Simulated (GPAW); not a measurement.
# MnNi3 (Pm-3m) in GPAW: phonons with PBE

Aim: the phonons of MnNi3 with PBE.

Program: GPAW 26.7.0. These are calculated values, not measurements. Logs are shortened: lines on timing, memory, paths and dates and some standing lists are left out, and cuts for length are marked. The log counts tension as positive stress, the text compression.

## (1) Starting point

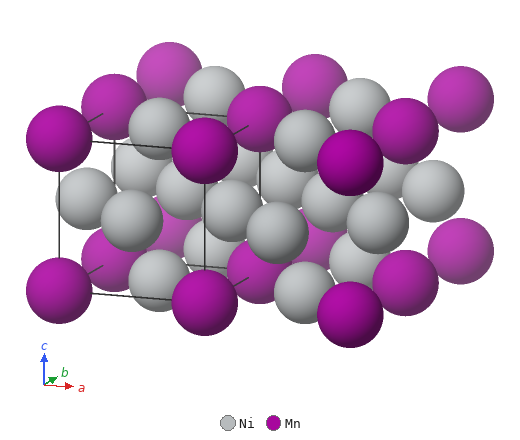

The structure, seen slightly off an axis (nickel light grey, manganese purple).

## (2) Phonons, PBE, collinear spin, ferromagnetic start

Input file run.py:

```python
import json
import numpy as np
from ase import Atoms
from ase.constraints import FixSymmetry
from ase.io import read, write
from ase.optimize import BFGS
from phonopy import Phonopy
from phonopy.structure.atoms import PhonopyAtoms
from gpaw import GPAW, PW

atoms = read('POSCAR')
atoms.set_initial_magnetic_moments([1.0, 1.0, 1.0, 4.0])

calc = GPAW(mode=PW(510),
            xc='PBE',
            kpts={'size': (5, 5, 5), 'gamma': True},
            occupations={'name': 'fermi-dirac', 'width': 0.05},
            nbands=54,
            convergence={'density': 1e-06, 'eigenstates': 1e-09},
            maxiter=150,
            txt='gpaw.txt')
atoms.calc = calc
atoms.set_constraint(FixSymmetry(atoms))
BFGS(atoms, trajectory='relax.traj', logfile='-').run(fmax=0.005, steps=40)
atoms.set_constraint()
energy = atoms.get_potential_energy()
forces = atoms.get_forces()
stress = atoms.get_stress()
calc.write('gs.gpw')
write('result.traj', atoms)
print('Cell:', atoms.cell.cellpar().round(4))
print(atoms.get_scaled_positions().round(5))

def force_constants(scale):
    unit = PhonopyAtoms(symbols=atoms.get_chemical_symbols(), cell=atoms.cell[:] * scale**(1 / 3),
                        scaled_positions=atoms.get_scaled_positions(),
                        magnetic_moments=atoms.get_initial_magnetic_moments())
    ph = Phonopy(unit, supercell_matrix=np.diag([1, 1, 1]), primitive_matrix=np.eye(3), symprec=1e-4)
    ph.generate_displacements(distance=0.02)
    forces = []
    for i, sc in enumerate(ph.supercells_with_displacements):
        a = Atoms(sc.symbols, cell=sc.cell, scaled_positions=sc.scaled_positions, pbc=True,
                  magmoms=sc.magnetic_moments)
        c = GPAW(mode=PW(510),
                 xc='PBE',
                 kpts={'size': (5, 5, 5), 'gamma': True},
                 occupations={'name': 'fermi-dirac', 'width': 0.05},
                 nbands=54,
                 convergence={'density': 1e-06, 'eigenstates': 1e-09},
                 maxiter=150,
                 txt=f'disp-{scale:.3f}-{i:02d}.txt')
        a.calc = c
        f = a.get_forces()
        forces.append(f - f.mean(axis=0))
        print(f'displacement {i}: drift', f.mean(axis=0).round(5), flush=True)
    ph.forces = forces
    ph.produce_force_constants()
    ph.symmetrize_force_constants()
    return ph

qpoints = [[0.0, 0.0, 0.0]]
results = {}
for scale in [1.0]:
    ph = force_constants(scale)
    ph.run_qpoints(qpoints)
    nu = ph.qpoints.frequencies * 33.35641  # THz to cm^-1
    results[f'{scale:.3f}'] = nu.tolist()
    for qp, f in zip(qpoints, nu):
        print(scale, np.round(qp, 4), f.round(2))
json.dump(results, open('phonons.json', 'w'))
```

Input file POSCAR:

```
MnNi3
1.0
    3.5930000000      0.0000000000      0.0000000000
    0.0000000000      3.5930000000      0.0000000000
    0.0000000000      0.0000000000      3.5930000000
Ni Mn
3 1
Direct
    0.5000000000      0.5000000000      0.0000000000
    0.5000000000      0.0000000000      0.5000000000
    0.0000000000      0.5000000000      0.5000000000
    0.0000000000      0.0000000000      0.0000000000
```

Potentials or basis: GPAW PAW data sets (gpaw-data 1.2.1), pw.

Started as:

```bash
$ OMP_NUM_THREADS=1 python run.py
```

gpaw.txt:

```text
__  _  _
 | _ |_)|_||  |
 |__||  | ||/\| - 26.7.0

Input parameters:
  mode=PW(ecut=510.0),
  convergence={'density': 1e-06, 'eigenstates': 1e-09},
  kpts=MonkhorstPack(size=(5, 5, 5), gamma=True),
  maxiter=150,
  nbands=54,
  occupations=Occupations(name='fermi-dirac', width=0.05),
  xc=XC(name='PBE')

Diagonalizing LCAO Hamiltonian
Converting LCAO to pw mode
   .--------.
  /|        |
 * |        |
 |Ni        |
 | .-Ni-----.
 |/    Ni  /
 Mn-------*

Atoms  # Å, Bohr magnetons
|   | symbol |        x |        y |        z |    initial magnetic moments |
|---|--------|----------|----------|----------|-----------------------------|
| 0 |     Ni | 1.796500 | 1.796500 | 0.000000 | ( 0.0000,  0.0000,  1.0000) |
| 1 |     Ni | 1.796500 | 0.000000 | 1.796500 | ( 0.0000,  0.0000,  1.0000) |
| 2 |     Ni | 0.000000 | 1.796500 | 1.796500 | ( 0.0000,  0.0000,  1.0000) |
| 3 |     Mn | 0.000000 | 0.000000 | 0.000000 | ( 0.0000,  0.0000,  4.0000) |

Unit cell  # Å
| periodic |        x |        y |        z |  lengths |    angles |
|----------|----------|----------|----------|----------|-----------|
|      yes | 3.593000 | 0.000000 | 0.000000 | 3.593000 | 90.000000 |
|      yes | 0.000000 | 3.593000 | 0.000000 | 3.593000 | 90.000000 |
|      yes | 0.000000 | 0.000000 | 3.593000 | 3.593000 | 90.000000 |

Number of symmetries: 48
Symmetry operations  # r_c * U_cc + t_c -> r_c
|    | kind |            matrix            |
|----|------|------------------------------|
|  0 |  E   |  1, 0, 0,  0, 1, 0,  0, 0, 1 |
|  1 |  σ   |  1, 0, 0,  0, 1, 0,  0, 0,-1 |
|  2 |  σ   |  1, 0, 0,  0, 0, 1,  0, 1, 0 |
|  3 |  C4  |  1, 0, 0,  0, 0, 1,  0,-1, 0 |
|  4 |  C4  |  1, 0, 0,  0, 0,-1,  0, 1, 0 |
|  5 |  σ   |  1, 0, 0,  0, 0,-1,  0,-1, 0 |
|  6 |  σ   |  1, 0, 0,  0,-1, 0,  0, 0, 1 |
|  7 |  C2  |  1, 0, 0,  0,-1, 0,  0, 0,-1 |
|  8 |  σ   |  0, 1, 0,  1, 0, 0,  0, 0, 1 |
|  9 |  C2  |  0, 1, 0,  1, 0, 0,  0, 0,-1 |
| 10 |  C3  |  0, 1, 0,  0, 0, 1,  1, 0, 0 |
| 11 |  S6  |  0, 1, 0,  0, 0, 1, -1, 0, 0 |
| 12 |  S6  |  0, 1, 0,  0, 0,-1,  1, 0, 0 |
| 13 |  C3  |  0, 1, 0,  0, 0,-1, -1, 0, 0 |
| 14 |  C4  |  0, 1, 0, -1, 0, 0,  0, 0, 1 |
| 15 |  S4  |  0, 1, 0, -1, 0, 0,  0, 0,-1 |
| 16 |  C3  |  0, 0, 1,  1, 0, 0,  0, 1, 0 |
| 17 |  S6  |  0, 0, 1,  1, 0, 0,  0,-1, 0 |
| 18 |  σ   |  0, 0, 1,  0, 1, 0,  1, 0, 0 |
| 19 |  C4  |  0, 0, 1,  0, 1, 0, -1, 0, 0 |
| 20 |  C2  |  0, 0, 1,  0,-1, 0,  1, 0, 0 |
| 21 |  S4  |  0, 0, 1,  0,-1, 0, -1, 0, 0 |
| 22 |  S6  |  0, 0, 1, -1, 0, 0,  0, 1, 0 |
| 23 |  C3  |  0, 0, 1, -1, 0, 0,  0,-1, 0 |
| 24 |  S6  |  0, 0,-1,  1, 0, 0,  0, 1, 0 |
| 25 |  C3  |  0, 0,-1,  1, 0, 0,  0,-1, 0 |
| 26 |  C4  |  0, 0,-1,  0, 1, 0,  1, 0, 0 |
| 27 |  σ   |  0, 0,-1,  0, 1, 0, -1, 0, 0 |
| 28 |  S4  |  0, 0,-1,  0,-1, 0,  1, 0, 0 |
| 29 |  C2  |  0, 0,-1,  0,-1, 0, -1, 0, 0 |
| 30 |  C3  |  0, 0,-1, -1, 0, 0,  0, 1, 0 |
| 31 |  S6  |  0, 0,-1, -1, 0, 0,  0,-1, 0 |
| 32 |  C4  |  0,-1, 0,  1, 0, 0,  0, 0, 1 |
| 33 |  S4  |  0,-1, 0,  1, 0, 0,  0, 0,-1 |
| 34 |  S6  |  0,-1, 0,  0, 0, 1,  1, 0, 0 |
| 35 |  C3  |  0,-1, 0,  0, 0, 1, -1, 0, 0 |
| 36 |  C3  |  0,-1, 0,  0, 0,-1,  1, 0, 0 |
| 37 |  S6  |  0,-1, 0,  0, 0,-1, -1, 0, 0 |
| 38 |  σ   |  0,-1, 0, -1, 0, 0,  0, 0, 1 |
| 39 |  C2  |  0,-1, 0, -1, 0, 0,  0, 0,-1 |
| 40 |  σ   | -1, 0, 0,  0, 1, 0,  0, 0, 1 |
| 41 |  C2  | -1, 0, 0,  0, 1, 0,  0, 0,-1 |
| 42 |  C2  | -1, 0, 0,  0, 0, 1,  0, 1, 0 |
| 43 |  S4  | -1, 0, 0,  0, 0, 1,  0,-1, 0 |
| 44 |  S4  | -1, 0, 0,  0, 0,-1,  0, 1, 0 |
| 45 |  C2  | -1, 0, 0,  0, 0,-1,  0,-1, 0 |
| 46 |  C2  | -1, 0, 0,  0,-1, 0,  0, 0, 1 |
| 47 |  i   | -1, 0, 0,  0,-1, 0,  0, 0,-1 |

BZ-sampling:
  Number of BZ points: 125
  Number of IBZ points: 10

  Monkhorst-Pack size: [5, 5, 5]
  Monkhorst-Pack shift: [0, 0, 0]

K-points  # in reciprocal-cell coordinates
|   |                                coordinates |     weight |
|---|--------------------------------------------|------------|
| 0 | (  0.00000000,   0.00000000,   0.00000000) | 0.00800000 |
| 1 | (  0.20000000,   0.00000000,   0.00000000) | 0.04800000 |
| 2 | (  0.20000000,   0.20000000,   0.00000000) | 0.09600000 |
| 3 | (  0.20000000,   0.20000000,   0.20000000) | 0.06400000 |
| 4 | (  0.40000000,   0.00000000,   0.00000000) | 0.04800000 |
| 5 | (  0.40000000,   0.20000000,   0.00000000) | 0.19200000 |
| 6 | (  0.40000000,   0.20000000,   0.20000000) | 0.19200000 |
| 7 | (  0.40000000,   0.40000000,   0.00000000) | 0.09600000 |
| 8 | (  0.40000000,   0.40000000,   0.20000000) | 0.19200000 |
| 9 | (  0.40000000,   0.40000000,   0.40000000) | 0.06400000 |

Plane wave coefficients: 1233
Cutoff: 510.0 eV

Spin-components: 2 (collinear spins)
Bands:           54
Projectors:      24
Spin-degeneracy: 1
Datatype:        complex128

Parallelization:
  kpt:    1
  domain: 1
  band:   1

Density:
  Valence electrons: 63.0
  Components: 2
  Grid points: [20 20 20]
  Charge: 0.0  # |e|

Potential:
  Grid points: [20 20 20]

species:
  Ni:
    name:    Nickel
    Z:       28.0
    valence: 16
    core:    12
    charge:  0.0  # [|e|]
    compensation charges:
      type: gauss
      rc: 0.36  # [Å]
      lmax: 2
    cutoffs:
      filter: 2.14  # [Å]
      core: 1.98  # [Å]
    projectors
    | kind |    occ | energy [eV] | rcut [Å] |
    |------|--------|-------------|----------|
    |   4s |  2.000 |      -5.642 |    1.164 |
    |   3p |  6.000 |     -71.394 |    1.207 |
    |   4p |  0.000 |      -1.226 |    1.207 |
    |   3d |  8.000 |      -8.875 |    1.138 |
    |    s |        |      21.570 |    1.164 |
    |    d |        |      18.337 |    1.138 |

    Using partial waves for Ni as LCAO basis

  Mn:
    name:    Manganese
    Z:       25.0
    valence: 15
    core:    10
    charge:  0.0  # [|e|]
    compensation charges:
      type: gauss
      rc: 0.38  # [Å]
      lmax: 2
    cutoffs:
      filter: 2.14  # [Å]
      core: 0.86  # [Å]
    projectors
    | kind |    occ | energy [eV] | rcut [Å] |
    |------|--------|-------------|----------|
    |   3s |  2.000 |     -85.859 |    1.275 |
    |   4s |  2.000 |      -5.106 |    1.275 |
    |   3p |  6.000 |     -54.597 |    1.281 |
    |   4p |  0.000 |      -1.371 |    1.281 |
    |   3d |  5.000 |      -6.771 |    1.138 |
    |    d |        |      20.441 |    1.138 |

    Using partial waves for Mn as LCAO basis

Reference energy: -155618.083415  # eV

eigensolver:
  PPCG
  Converge bands: occupied
  niter=2

density mixing:
  MSR1-Mixer
  Pratt-step length: 0.05
  Maximum mixing coefficient: 0.75
  Old densities: 10
  SVD Regularization: 0.005
  Good broyden scale: 1.0
  Trust region scale: 1.0
  Backstep threshold: 4.0
  History deletion threshold: 6.0
  Fourier metric: weight=20.0, sigma=0.015

occupation numbers:
  Fermi-Dirac:
    width: 0.0500  # eV

poisson solver:
  ecut: 4080.0  # eV

xc functional:
  name: PBE with 2 nearest neighbor stencil

convergence criteria:
- Maximum integral of absolute [dens]ity change: 1e-06 electrons / valence electron
- Maximum integral of absolute [eigenst]ate change: 1e-09 eV^2 / valence electron
- Maximum [total energy] change in last 3 cyles: 0.0005 eV / valence electron
maximum number of iterations: 150

SCF iterations
|iter     | |      energy | eigst |  dens |  magmom |
|---------|-|-------------|-------|-------|---------|
|iter:   1| |  -31.630471 | +0.50 |       |  +7.0087|
|iter:   2| |  -31.515171 | -1.45 | -1.16 |  +6.8992|
|iter:   3| |  -31.574372 | -3.13 | -1.44 |  +6.7732|
|iter:   4| |  -31.979020 | -2.09 | -1.49 |  +5.5041|
|iter:   5| |  -31.979738 | -3.06 | -2.05 |  +5.2243|
|iter:   6| |  -31.976231c| -3.99 | -2.40 |  +5.3331|
|iter:   7| |  -31.979358c| -4.07 | -2.40 |  +5.1407|
|iter:   8| |  -31.979429c| -5.33 | -2.91 |  +5.0853|
|iter:   9| |  -31.979486c| -5.86 | -3.32 |  +5.0757|
|iter:  10| |  -31.979426c| -6.42 | -3.59 |  +5.0694|
|iter:  11| |  -31.979406c| -7.20 | -4.00 |  +5.0701|
|iter:  12| |  -31.979379c| -7.17 | -4.25 |  +5.0699|
|iter:  13| |  -31.979377c| -8.85 | -4.56 |  +5.0696|
|iter:  14| |  -31.979379c| -8.76 | -5.02 |  +5.0694|
|iter:  15| |  -31.979379c| -9.25c| -5.69 |  +5.0694|
|iter:  16| |  -31.979379c|-10.43c| -6.44c|  +5.0694|

Converged in 16 steps
Energy contributions relative to reference atoms: (reference = -155618.083415)

Energy contributions:
  Kinetic:          20.405511
  Coulomb:         -14.776341
  Zero:              0.468111
  External:          0.000000
  Xc:              -38.060730
  Entropy:          -0.031860
  Spinorbit:         0.000000
  ----------------------------
  Free energy:     -31.995309
  Extrapolated:    -31.979379

dipole moment: (-15.469950, -15.469950, -15.469950)  # |e|*Ang

Total magnetic moment: (0.000000, 0.000000, 5.069404)

Local magnetic moments
|        x |        y |        z |
|----------|----------|----------|
| 0.000000 | 0.000000 | 0.636353 |  # Ni   0
| 0.000000 | 0.000000 | 0.636353 |  # Ni   1
| 0.000000 | 0.000000 | 0.636353 |  # Ni   2
| 0.000000 | 0.000000 | 3.196669 |  # Mn   3

Fermi level: 8.297
Eigenvalues  # (at kpt = [0.000, 0.000, 0.000])
| band index |      eig [eV] | occ [0-1] |      eig [eV] | occ [0-1] |
|------------|---------------|-----------|---------------|-----------|
|          0 |       -72.180 |     1.000 |       -68.596 |     1.000 |
|        ... |               |           |               |           |
|         20 |         6.035 |     1.000 |         6.981 |     1.000 |
|         21 |         6.035 |     1.000 |         6.981 |     1.000 |
|         22 |         6.035 |     1.000 |         6.981 |     1.000 |
|         23 |         7.149 |     1.000 |         7.892 |     1.000 |
|         24 |         7.149 |     1.000 |         7.892 |     1.000 |
|         25 |         7.635 |     1.000 |         8.500 |     0.017 |
|         26 |         7.794 |     1.000 |         8.786 |     0.000 |
|         27 |         7.794 |     1.000 |         8.786 |     0.000 |
|         28 |         7.794 |     1.000 |         8.786 |     0.000 |
|         29 |         8.040 |     0.994 |        10.285 |     0.000 |
|         30 |         8.040 |     0.994 |        10.285 |     0.000 |
|         31 |         8.419 |     0.080 |        10.710 |     0.000 |
|         32 |         8.419 |     0.080 |        10.710 |     0.000 |
|         33 |         8.419 |     0.080 |        10.710 |     0.000 |
|         34 |        10.610 |     0.000 |        10.803 |     0.000 |
|         35 |        10.610 |     0.000 |        10.803 |     0.000 |
|        ... |               |           |               |           |
|         53 |        34.546 |     0.000 |        34.791 |     0.000 |

No gap
No difference between direct/indirect transitions

Forces  # eV/Ang
|        x |        y |        z |
|----------|----------|----------|
| -0.00000 |  0.00000 |  0.00000 |  # Ni   0
| -0.00000 |  0.00000 | -0.00000 |  # Ni   1
|  0.00000 | -0.00000 |  0.00000 |  # Ni   2
|  0.00000 |  0.00000 |  0.00000 |  # Mn   3

Stress tensor  # eV/Ang^3
|        x |        y |        z |
|----------|----------|----------|
| 0.015990 | 0.000000 | 0.000000 |
| 0.000000 | 0.015990 | 0.000000 |
| 0.000000 | 0.000000 | 0.015990 |

# Writing to gs.gpw (mode='')
```

It took 4.5 min on 1 thread of Arm Neoverse V1, shared host; peak memory 0.34 GiB.

Results:

```
Free energy                   : -31.9953 eV
Pressure after relaxing       : -2.6 GPa
Band gap on the k mesh        : none (metal or under the smearing width)
Net moment                    : 5.07 μB per cell
Site moments                  : Ni +0.64; Mn +3.20 μB
Highest phonon frequency at Γ : 276 cm⁻¹
```

Final structure:
```
CELL_PARAMETERS angstrom
3.59300 0.00000 0.00000
0.00000 3.59300 0.00000
0.00000 0.00000 3.59300
ATOMIC_POSITIONS crystal
Ni 0.50000 0.50000 0.00000
Ni 0.50000 0.00000 0.50000
Ni 0.00000 0.50000 0.50000
Mn 0.00000 0.00000 0.00000
```

Phonon frequencies in cm⁻¹ (negative: imaginary):
| q point | frequencies |
| --- | --- |
| (0.000, 0.000, 0.000) | 0 0 0 200 200 200 201 201 201 276 276 276 |

Caveat: the cutoff is short for stress and forces, so pressures can be off by a GPa or more; the stock nickel data set gives pressures a few GPa off other programs.
